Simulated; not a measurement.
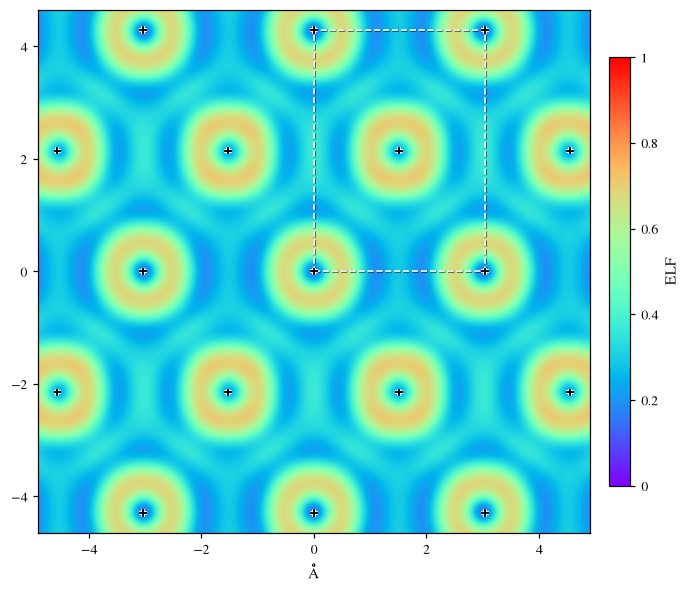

The ELF on a plane through atoms (crosses mark nuclei in the plane).

All numbers below come from DFT PBEsol, scalar-relativistic, plane waves, PAW.

Candidates:
A. K, a = 5.03 Å, b = 5.03 Å, c = 5.65 Å, α = 90.00°, β = 90.00°, γ = 90.00°. Space group I4/mmm; changed on purpose from its base cell (strain -0.040 along x and y, +0.080 along z, atoms carried along); computed without spin polarisation.
B. OsRu, a = 3.04 Å, b = 3.04 Å, c = 3.04 Å, α = 90.00°, β = 90.00°, γ = 90.00°. Space group Pm-3m; computed without spin polarisation.
C. Ca, a = 3.85 Å, b = 3.85 Å, c = 6.34 Å, α = 90.00°, β = 90.00°, γ = 120.00°. Space group P6₃/mmc.

Q: Which candidate gave the map?

A: Candidate B: OsRu on the (110) plane of the conventional cell, which holds Ru and Os. Os–Ru (2.63 Å): the ELF is about 0.35 at the midpoint.

Wall-clock times: PBEsol single point, 9.6 s; PBEsol cell relaxation (2 runs, 2 atoms), 12 to 22 s each. They ran on one thread of Arm Neoverse V1. The times give a sense of scale, and aren't a controlled comparison. The hosts were shared with other jobs. The program was a development build.
